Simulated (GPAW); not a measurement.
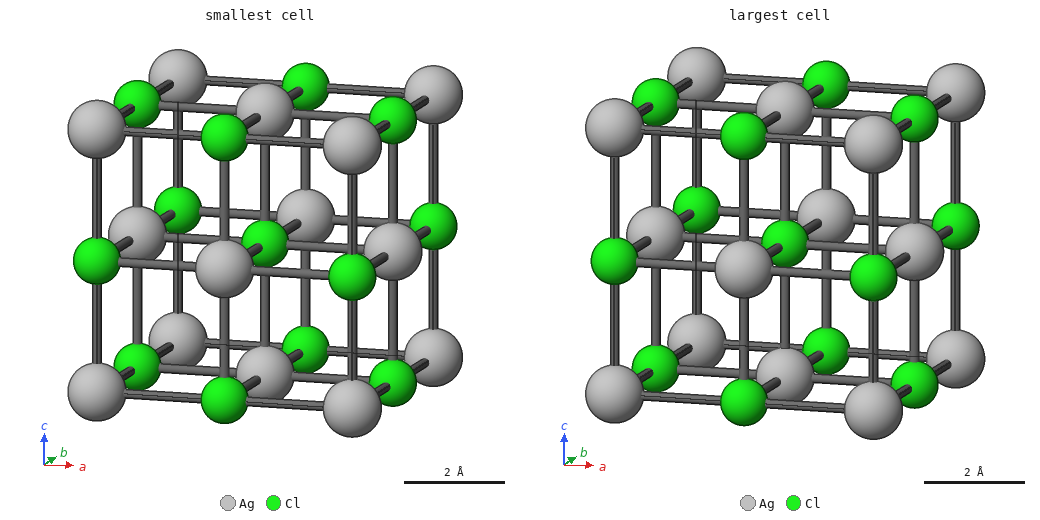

AgCl, rock salt (NaCl type), space group Fm-3m (No. 225), relaxed (cell and atoms, zero pressure) with five choices of dispersion term on top of PBEsol; the smallest and the largest of the relaxed conventional cells are drawn to one scale (sticks follow a distance rule). The start was a structure as deposited in the Crystallography Open Database.

Alike in all runs: GPAW 26.7.0; functional PBEsol; potentials PAW data sets generated in the run's folder for this functional; cutoff 600 eV; k mesh 8 × 8 × 8 on the run's cell of 2 atoms; occupations fermi-dirac, width 0.05 eV; no spin polarisation; no spin-orbit coupling.

```tsv
level	volume (Å³/atom)	a (Å)	gap (eV)
none	20.24	5.451	0.70
D3	19.62	5.394	0.70
D3(BJ)	19.44	5.378	0.71
D3(BJ)-ATM	?	?	?
D4	19.68	5.400	0.70
```

Q: Fill in the row of D3(BJ)-ATM.

A: Volume 19.58 Å³/atom; a 5.391 Å; gap 0.70 eV. That is between D3(BJ) and D3 in volume.

Q: Order the levels by the relaxed volume, smallest first.

A: D3(BJ) (19.44 Å³/atom), D3(BJ)-ATM (19.58 Å³/atom), D3 (19.62 Å³/atom), D4 (19.68 Å³/atom), none (20.24 Å³/atom). Rows within a few tenths of a per cent can't be told apart.

Gaps are the least found on the k-mesh, which can miss the band edges.

Caveat: later steps reuse the first step's grids.

Run times: 5 timed runs behind this (inputs of 2 atoms) took 59 s to 1.8 min of wall time each (median 78 s), on one thread of Intel Xeon Platinum 8259CL (Skylake/Cascade Lake). Of these: PBEsol cell relaxation, 59 s; PBEsol+D3(BJ) cell relaxation, 78 s; PBEsol+D3 cell relaxation, 78 s; PBEsol+D4 cell relaxation, 1.8 min. This isn't a like-for-like benchmark. The hosts were shared with other jobs, which can slow a run.
